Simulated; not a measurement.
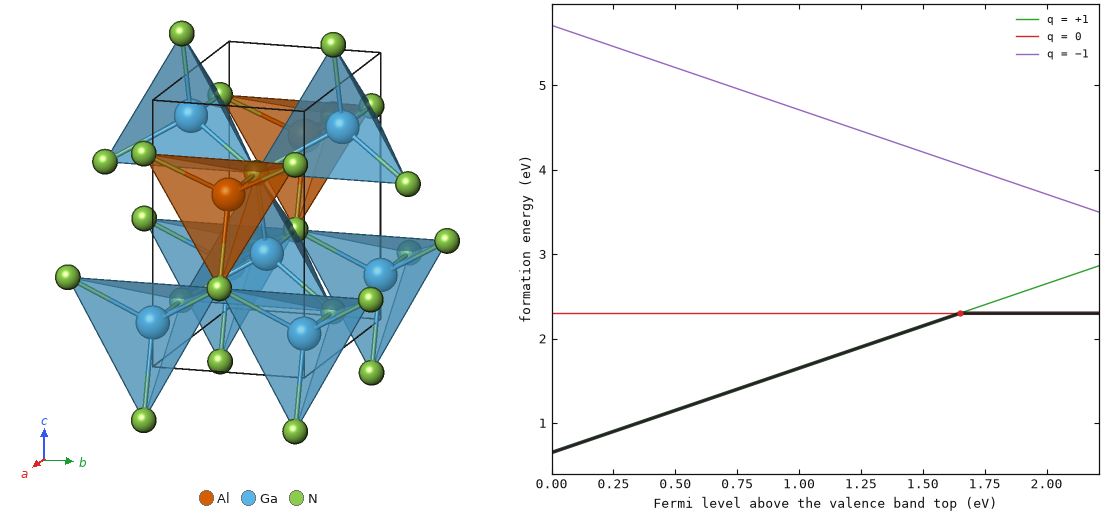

Plotted: formation energy of each charge state against the Fermi level for substitution (removed Al, added V) in AlGa₃N₄. The thick line follows the lowest charge state; the axis spans the host's computed gap. The cell is drawn beside the plot.

Cell as given: a = 5.194 Å, b = 3.195 Å, c = 5.532 Å, α = 90.00°, β = 90.04°, γ = 90.00°; 8 atoms.

How it was computed, with an electronic-structure code: charge states of a point defect in a periodic supercell, each relaxed, energies over the elements' standard states with the Fermi level at the host's valence band top, point-charge and potential alignment terms added, no band filling term, levels over that top; plane waves with PAW datasets; energies extrapolated to zero smearing. Level: PBE, allowed.

```
                   setting                                                     value
   host atoms in supercell                                                        32
               wave cutoff                                                    420 eV
                    k mesh                                                     2×2×2
               occupations                                                  Gaussian
            smearing width                                                   0.01 eV
                   k shift                              (0.5, 0.5, 0.5) (mesh steps)
        start displacement                                                       0 Å
               defect kind                                              substitution
           removed element                                                        Al
             added element                                                         V
              defect place  (0.0005, 0.5, 0.6673) (fraction of the host cell vector)
                  host gap                                                  2.212 eV
static dielectric xx yy zz                                       (11.04, 9.86, 9.89)
```

Where do the charge transition levels lie?

The stable charge changes at 1.65 eV (+1/0) above the valence band top.

Which charge is stable in p-type, intrinsic and n-type conditions?

Of the charges run, the lowest is +1 at the valence band top, +1 at mid-gap and 0 at the conduction band bottom, 2.21 eV higher.

Caveats: a crossing between the sampled k points may be missed; another magnetic order may lie lower; the gap is small or closes, and spin-orbit coupling could change it; charged cell in a neutralising background; coarse k mesh; fractional moment from partly filled bands; narrow smearing for a metal; potential alignment in doubt; small supercell; symmetry that the supercell leaves at the site kept.

The computed values:

| charge | formation energy with the Fermi level at the valence band top (eV) |
| --- | --- |
| +1 | 0.65 |
| 0 | 2.30 |
| −1 | 5.71 |

Wall time of the runs with 32 atoms in the input: PBE single point, 6.3 s on 4 threads of AMD EPYC 7B13 (Zen 3); PBE relaxation (3 runs), 81 s to 1.9 min each on 4 threads of Arm Neoverse V2. Launch command: `dft run input.yaml --threads 4 --pin off --max-ram 10240MiB --backend cpu --events-out ev --progress --plain --runs-dir out`. This isn't a like-for-like benchmark. The machines were shared, so the times are rough. The program was a development build.
